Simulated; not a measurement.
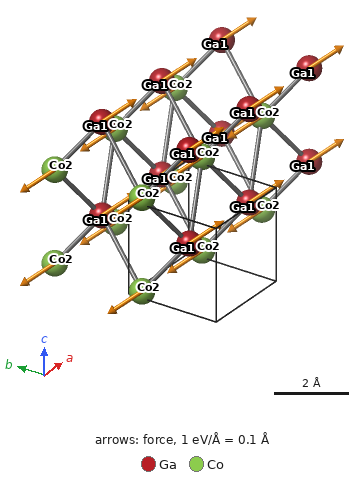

Starting geometry of a crystal of GaCo (set up in P1) with the computed forces as orange arrows. Style: ball-and-stick. Shown: the cell of the calculation, repeated 3 × 2 × 2 with one cell outlined, from a free direction.

These are results of DFT PBE, scalar-relativistic, plane waves, PAW, not measurements. Set-up: plane-wave cutoff 420 eV; k-point mesh 12 × 12 × 12; occupations gaussian; smearing width 0.15 eV; collinear spin; atoms relaxed in a fixed cell; force threshold 0.01 eV/Å; at most 80 steps.

Question: What follows when this structure is relaxed?

Answer: It isn't relaxed: the largest force vector, on Ga atoms, is 11.41 eV/Å. The atoms end up moving mostly along the starting forces (cosine between the two patterns 0.92). The largest moves, 0.37 Å, are those of Ga1 and Co2. Ga1 goes along [2 −3 1]. By element the largest moves are Ga 0.37 Å, Co 0.37 Å. The cell stays as it was. Some distances before and after: Ga1–Co2 3.194 → 2.496 Å, Ga1–Co2 (another image) 1.838 → 2.495 Å, Ga1–Co2 (another image) 3.000 → 2.496 Å, Ga1–Co2 (another image) 2.870 → 2.496 Å. New near contacts form: Ga1–Co2 (3.00 → 2.50 Å), Ga1–Co2 (3.19 → 2.50 Å). Among the angles between lasting bonds that change: Co2–Ga1–Co2 146.6° → 180.0°, Ga1–Co2–Ga1 146.6° → 180.0°, Ga1–Co2–Ga1 135.3° → 109.5°. The space group (tolerance 0.01 Å) goes from P1 (No. 1) to Pm-3m (No. 221). Over 3 geometry steps the energy falls by 1388 meV per atom. Largest force component: 7.2 eV/Å at the start, 0.0014 eV/Å at the end. The program noted that the starting moments weren't kept. The run may lie on a higher electronic state than the lowest, so the end point isn't shown to be the ground-state structure.

Run time: the PBE relaxation behind this (2 atoms in its input) needed 2.9 min on 2 threads of Intel Xeon 6975P-C (Granite Rapids), with a peak memory of 1.2 GiB. The command was `dft run input.yaml --threads 2 --pin off --max-ram 5120MiB --backend cpu --events-out ev --progress --plain --runs-dir out`. The host was shared, so the time is rough. The program was a development build.
